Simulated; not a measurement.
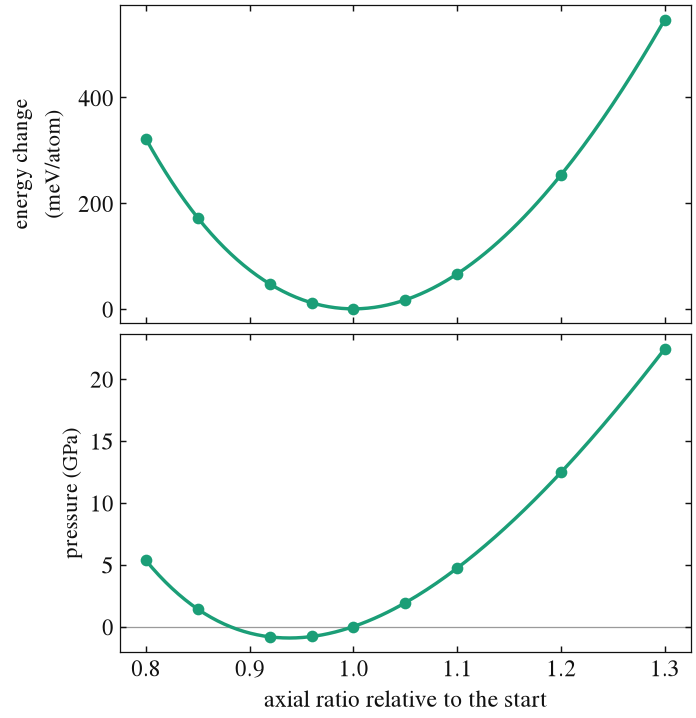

The figure shows the energy change and pressure against relative axial ratio for Al₂O₃, space group R3m (No. 160).

Cell as given: a = 6.034 Å, b = 6.034 Å, c = 6.034 Å, α = 28.81°, β = 28.81°, γ = 28.81°; 5 atoms.

Computed with an electronic-structure code: deformation of a crystal at fixed volume, lengths along the axis scaled against those across it, fractional coordinates fixed, by plane-wave density functional theory with PAW datasets, free energies less that of the undisturbed cell, pressure positive in compression; scalar-relativistic. Level: r2SCAN, no spin polarisation.

wave cutoff 500 eV; k mesh 12×12×12; occupations Gaussian; smearing width 0.05 eV; k shift (0, 0, 0) (mesh steps); start relaxed; path axial; axis direction (0, 0, 1) (Cartesian unit vector).

Tabulate the plotted points.

```csv
axial ratio relative to the start,energy change (meV/atom),pressure (GPa)
0.80,322,5.3
0.85,172,1.4
0.92,46,-0.8
0.96,11,-0.8
1.00,0,0.0
1.05,17,1.9
1.10,66,4.7
1.20,253,12.4
1.30,547,22.4
```

Limits of the calculation: the atomic fractions, and in a volume scan the shape, are frozen while scaling, which makes layered, chain and framework solids too stiff.

Run times: 9 of the runs behind this (r2SCAN single point; inputs of 5 atoms) took 21 to 44 s of wall time each (median 24 s), on one thread of Intel Xeon at 2.7 GHz. Launch command: `dft run input.yaml --threads 1 --pin off --max-ram 2560MiB --backend cpu --events-out ev --progress --plain --runs-dir out`. The hosts were shared with other jobs. The program was a development build.
